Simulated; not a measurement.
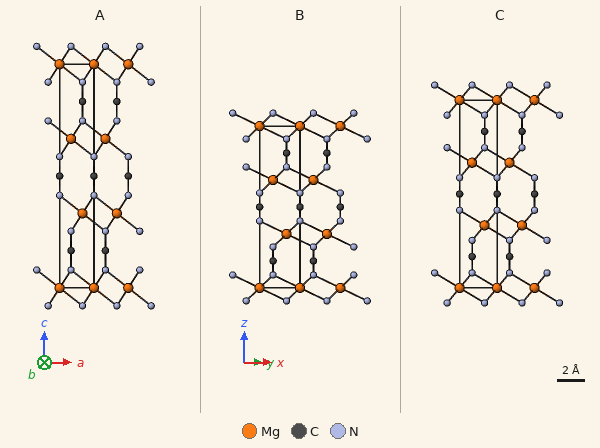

Energy scan for solid MgCN2 (R-3m), in which the ratio of the cell's length along z to its lengths across, counted as 1 for the reference, is changed at fixed volume (a c/a path), with the atoms kept at their fractional coordinates. x, y and z are the Cartesian axes of the input. A ball-and-stick model of the conventional cell (3 times the calculation's cell), repeated 2 × 2 × 1 with one cell outlined, seen along the b axis. Lengths and directions refer to the drawn axes.

Computed with DFT PBE, scalar-relativistic, plane waves, PAW. Settings: plane-wave cutoff 420 eV; k-point mesh 9 × 9 × 9; occupations gaussian; smearing width 0.05 eV; no spin polarisation. Energies (free energies at the smearing named) are counted from the cell as listed in its source, which wasn't relaxed.

Rank the frames from lowest to highest energy.

Lowest first: C (the relative ratio 1.00, 0 meV/atom), A (the relative ratio 1.30, 995 meV/atom), B (the relative ratio 0.80, 1094 meV/atom). Over the whole scan: of the computed points the lowest is at the relative ratio 1.00, 0 meV/atom. The unrelaxed reference is under a pressure of 3.8 GPa. The distortion keeps the space group R-3m. At the relative ratio 1.30 the cell of the drawing goes a 3.260 → 2.987 Å, b 3.260 → 2.987 Å, c 14.147 → 16.851 Å.

Timing: 9 of the runs behind this (PBE single point; inputs of 4 atoms) took 2.4 to 2.6 s of wall time each (median 2.4 s), on one thread (processor not recorded). The program was a development build.
